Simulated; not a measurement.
# What a change does: single-point calculation on TaN

System: TaN (P6₃/mmc, 4 atoms in the cell).
Method of run A: DFT r2SCAN, scalar-relativistic, plane waves, PAW, no spin polarisation.

The structure derives from an entry of the Crystallography Open Database. Text and figures count atoms from 1; the logs count them from 0 in places.

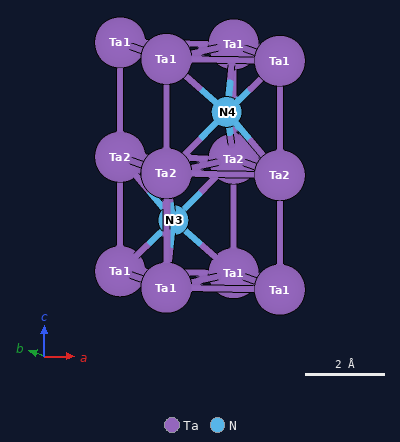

Fig. 1: The structure (ball-and-stick view of the cell of the calculation, seen slightly off an axis; atoms are numbered from 1 in the order of the input). Near neighbours in the crystal (not all of them lie inside the picture): Ta has 6 N at 2.23 Å and 8 Ta at 2.90 to 2.95 Å; N has 6 Ta at 2.23 Å.

The input, run A:
```yaml
crystal:
  lattice:
    - [2.9016586661, 0.0, 0.0]
    - [-1.4508293331, 2.512910118, 0.0]
    - [0.0, 0.0, 5.8915240713]
  atoms:
    - { symbol: Ta, position: [0.0, 0.0, 0.0] }
    - { symbol: Ta, position: [0.0, 0.0, 0.5] }
    - { symbol: "N", position: [0.3333333333, 0.6666666667, 0.25] }
    - { symbol: "N", position: [0.6666666667, 0.3333333333, 0.75] }
basis:
  ecutwfc: 500
kpoints:
  mp_grid: { grid: [24, 24, 10] }
hamiltonian:
  xc: r2scan
scf:
  occupations: { method: gaussian, width: 0.15 }
output:
  forces: true
  stress: true
  eigenvalues: true
  write_density: true
  write_potential: true
  elf: true
  volumetric_format: npy
```

Launched with:
```bash
dft run input.yaml --threads 1 --pin off --max-ram 2560MiB --backend cpu --events-out ev --progress --plain --runs-dir out
```

Hardware: 1 thread of Intel Xeon @ 2.50GHz (Skylake/Cascade Lake), 32 GiB of memory available, shared host.

Output, shortened to warnings, some set-up lines, iterations and results (run A):
```
Basis set: ecut = 500 eV, 1077 PW (Γ), exchange–correlation on 96×96×180 points (64 copies of the dense FFT grid, shifted against one another)
Symmetry: 24 space group operations
k-points: 366 of 5760
Initial density: superposition of atomic densities (neutral atoms: chi_scale 0, normalization atom), corrected by the library's trained network
[...]
SCF iter   1: F=—  HF=-20662.384409 eV  |F-HF|=—  |Δ(HF+E_count)|=         —  Δρ=9.53e-3  dr2=2.22e-2  dr2_τ=2.31e-1  ethr=1.77e-3  ⟨swp⟩=5.0  Hψ=36485  notcnv=0
SCF iter   2: F=—  HF=-20662.530318 eV  |F-HF|=—  |Δ(HF+E_count)|=   1.46e-1  Δρ=7.08e-3  dr2=1.79e-2  dr2_τ=6.93e-4  ethr=6.17e-5  ⟨swp⟩=2.0  Hψ=16576  notcnv=0
SCF iter   3: F=—  HF=-20662.529889 eV  |F-HF|=—  |Δ(HF+E_count)|=   4.29e-4  Δρ=3.31e-3  dr2=2.26e-3  dr2_τ=8.57e-4  ethr=4.98e-5  ⟨swp⟩=2.0  Hψ=11538  notcnv=0
SCF iter   4: F=—  HF=-20662.530468 eV  |F-HF|=—  |Δ(HF+E_count)|=   5.80e-4  Δρ=2.16e-3  dr2=2.15e-3  dr2_τ=1.50e-4  ethr=6.28e-6  ⟨swp⟩=2.7  Hψ=13592  notcnv=0
SCF iter   5: F=—  HF=-20662.530112 eV  |F-HF|=—  |Δ(HF+E_count)|=   3.56e-4  Δρ=6.56e-4  dr2=1.92e-4  dr2_τ=1.23e-5  ethr=5.97e-6  ⟨swp⟩=2.0  Hψ=10104  notcnv=0
SCF iter   6: F=—  HF=-20662.530092 eV  |F-HF|=—  |Δ(HF+E_count)|=   2.02e-5  Δρ=1.25e-4  dr2=7.49e-6  dr2_τ=4.00e-7  ethr=5.34e-7  ⟨swp⟩=2.0  Hψ=10653  notcnv=0
SCF iter   7: F=—  HF=-20662.530093 eV  |F-HF|=—  |Δ(HF+E_count)|=   1.05e-6  Δρ=1.13e-5  dr2=4.85e-8  dr2_τ=3.09e-9  ethr=2.78e-10  ⟨swp⟩=8.7  Hψ=62416  notcnv=0
SCF iter   8: F=-20662.530093 eV  HF=-20662.530093 eV  |F-HF|=4.37e-10  |Δ(HF+E_count)|=   3.01e-8  Δρ=1.81e-6  dr2=1.12e-9  dr2_τ=1.45e-10  ethr=1.35e-10  ⟨swp⟩=6.1  …
SCF 1 converged in 8 iterations: F = -20662.530093 eV  dr2 = 1.12e-9
SCF converged after 8 iterations
Free energy (F): -20662.530093 eV
Harris-Foulkes:  -20662.530093 eV  (|F-HF|=4.37e-10)
Internal energy: -20662.519609 eV  (E = F + TS)
E sigma→0 (E₀):  -20662.524851 eV
Entropy (-TS):   -0.010485 eV (-2.621 meV/atom)
Fermi energy:    20.307321 eV
--- Per-component energies (eV) ---
  E_band       = -131.139720
  E_kinetic    = 1003.412888
  E_local      = -1197.175475  (includes V_loc(G=0)·N_el)
  E_nonlocal   = 119.746519
  E_hartree    = 404.678268
  E_xc         = -531.319936
  E_vxc        = -617.169925  (∫ρ·V_xc dr)
  E_paw        = -17104.463916  (= ΣΔE_a)
  E_vpaw       = -281.311726  (= ΣTr[D̂ρ^β])
  E_aug_tail   = 0.000163  (compensation charges beyond the density's cutoff)
  E_vtau       = 32.000824  (kinetic-family band-sum trace: ∫τ·v_τ [+ j·A + Jᵃ·Aᵃ] dr)
  E_ewald      = -3355.826429
  E_core_change = -1.571690  (= ΣΔE_core)
  E_smearing   = -0.010485  (= −TS)
  E_closure    = 0.000000  (closes the sum)
  Σ components = -20662.530093   (vs F -20662.530093, Δ=0.00e0)
--- Forces (eV/Å), atoms counted from 1 ---
  atom   1  Ta    -0.00000000    -0.00000000     0.00000000
  atom   2  Ta    -0.00000000    -0.00000000     0.00000000
  atom   3  N      0.00000000    -0.00000000     0.00000000
  atom   4  N     -0.00000000     0.00000000     0.00000000
  max |Σ_I F_I| component: 3.70e-17 eV/Å
--- Stress (GPa, compression-positive) ---
        0.141606       0.000000       0.000000
        0.000000       0.141606      -0.000000
        0.000000      -0.000000      -0.173902
  P = ⅓ Tr σ = 0.0364 GPa (0.364 kbar)
```

For run B the input was changed thus:
```diff
-  mp_grid: { grid: [24, 24, 10] }
+  mp_grid: { grid: [18, 18, 8] }
-  write_density: true
-  write_potential: true
-  elf: true
-  volumetric_format: npy
```

Predict how the results change.

The free energy of run B is 0.06 meV per atom lower, which measures how much it depends on this numerical setting. The number of SCF iterations is the same. The irreducible k-points go from 366 to 185. On the same kind of shared host run B took about 0.33 times as long.

Output, shortened to warnings, some set-up lines, iterations and results (run B):
```
Basis set: ecut = 500 eV, 1077 PW (Γ), exchange–correlation on 96×96×180 points (64 copies of the dense FFT grid, shifted against one another)
Symmetry: 24 space group operations
k-points: 185 of 2592
Initial density: superposition of atomic densities (neutral atoms: chi_scale 0, normalization atom), corrected by the library's trained network
[...]
SCF iter   1: F=—  HF=-20662.384636 eV  |F-HF|=—  |Δ(HF+E_count)|=         —  Δρ=9.55e-3  dr2=2.23e-2  dr2_τ=2.31e-1  ethr=1.77e-3  ⟨swp⟩=5.0  Hψ=18431  notcnv=0
SCF iter   2: F=—  HF=-20662.530535 eV  |F-HF|=—  |Δ(HF+E_count)|=   1.46e-1  Δρ=7.09e-3  dr2=1.79e-2  dr2_τ=6.95e-4  ethr=6.20e-5  ⟨swp⟩=2.0  Hψ=8363  notcnv=0
SCF iter   3: F=—  HF=-20662.530222 eV  |F-HF|=—  |Δ(HF+E_count)|=   3.13e-4  Δρ=3.37e-3  dr2=2.45e-3  dr2_τ=9.65e-4  ethr=4.98e-5  ⟨swp⟩=2.0  Hψ=5870  notcnv=0
SCF iter   4: F=—  HF=-20662.530711 eV  |F-HF|=—  |Δ(HF+E_count)|=   4.89e-4  Δρ=2.22e-3  dr2=2.26e-3  dr2_τ=1.58e-4  ethr=6.80e-6  ⟨swp⟩=2.0  Hψ=5646  notcnv=0
SCF iter   5: F=—  HF=-20662.530335 eV  |F-HF|=—  |Δ(HF+E_count)|=   3.76e-4  Δρ=6.52e-4  dr2=1.89e-4  dr2_τ=1.21e-5  ethr=6.28e-6  ⟨swp⟩=2.0  Hψ=5154  notcnv=0
SCF iter   6: F=—  HF=-20662.530320 eV  |F-HF|=—  |Δ(HF+E_count)|=   1.58e-5  Δρ=9.35e-5  dr2=3.81e-6  dr2_τ=2.12e-7  ethr=5.24e-7  ⟨swp⟩=2.0  Hψ=5782  notcnv=0
SCF iter   7: F=—  HF=-20662.530324 eV  |F-HF|=—  |Δ(HF+E_count)|=   4.43e-6  Δρ=1.93e-5  dr2=1.72e-7  dr2_τ=1.40e-8  ethr=1.06e-8  ⟨swp⟩=2.0  Hψ=5886  notcnv=0
SCF iter   8: F=-20662.530324 eV  HF=-20662.530324 eV  |F-HF|=8.80e-10  |Δ(HF+E_count)|=   7.77e-9  Δρ=2.16e-6  dr2=1.75e-9  dr2_τ=1.15e-10  ethr=2.78e-10  ⟨swp⟩=5.5  …
SCF 1 converged in 8 iterations: F = -20662.530324 eV  dr2 = 1.75e-9
SCF converged after 8 iterations
Free energy (F): -20662.530324 eV
Harris-Foulkes:  -20662.530324 eV  (|F-HF|=8.80e-10)
Internal energy: -20662.519416 eV  (E = F + TS)
E sigma→0 (E₀):  -20662.524870 eV
Entropy (-TS):   -0.010908 eV (-2.727 meV/atom)
Fermi energy:    20.309473 eV
--- Per-component energies (eV) ---
  E_band       = -131.136190
  E_kinetic    = 1003.413539
  E_local      = -1197.179429  (includes V_loc(G=0)·N_el)
  E_nonlocal   = 119.746806
  E_hartree    = 404.680921
  E_xc         = -531.318485
  E_vxc        = -617.167964  (∫ρ·V_xc dr)
  E_paw        = -17104.464812  (= ΣΔE_a)
  E_vpaw       = -281.312985  (= ΣTr[D̂ρ^β])
  E_aug_tail   = 0.000163  (compensation charges beyond the density's cutoff)
  E_vtau       = 32.000885  (kinetic-family band-sum trace: ∫τ·v_τ [+ j·A + Jᵃ·Aᵃ] dr)
  E_ewald      = -3355.826429
  E_core_change = -1.571690  (= ΣΔE_core)
  E_smearing   = -0.010908  (= −TS)
  E_closure    = 0.000000  (closes the sum)
  Σ components = -20662.530324   (vs F -20662.530324, Δ=0.00e0)
--- Forces (eV/Å), atoms counted from 1 ---
  atom   1  Ta    -0.00000000    -0.00000000     0.00000000
  atom   2  Ta     0.00000000    -0.00000000     0.00000000
  atom   3  N      0.00000000    -0.00000000     0.00000000
  atom   4  N      0.00000000     0.00000000     0.00000000
  max |Σ_I F_I| component: 7.40e-17 eV/Å
--- Stress (GPa, compression-positive) ---
        0.056780       0.000000       0.000000
        0.000000       0.056780      -0.000000
        0.000000      -0.000000      -0.031552
  P = ⅓ Tr σ = 0.0273 GPa (0.273 kbar)
```

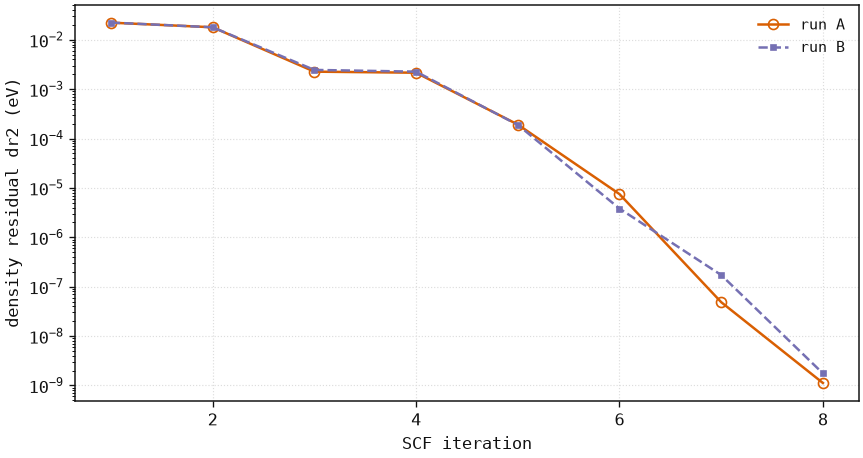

Fig. 2: Convergence of the two runs: density residual dr2 against the SCF iteration. Run A takes 8 iterations in all, and run B takes 8.

The two runs side by side:

| quantity | run A | run B |
| --- | --- | --- |
| outcome | converged | converged |
| free energy per atom (eV) | −5165.6325 | −5165.6326 |
| energy per atom, smearing taken to zero (eV) | −5165.6312 | −5165.6312 |
| gap on the mesh (eV) | 0.00 | 0.00 |
| pressure (GPa) | 0.04 | 0.03 |
| largest force (eV/Å) | 0.000 | 0.000 |
| SCF iterations | 8 | 8 |
| irreducible k-points | 366 | 185 |
| plane waves at Γ | 1077 | 1077 |
| wall time (shared host) | 58 s | 19 s |

For both runs: Spin–orbit coupling is left out, which matters for Ta.
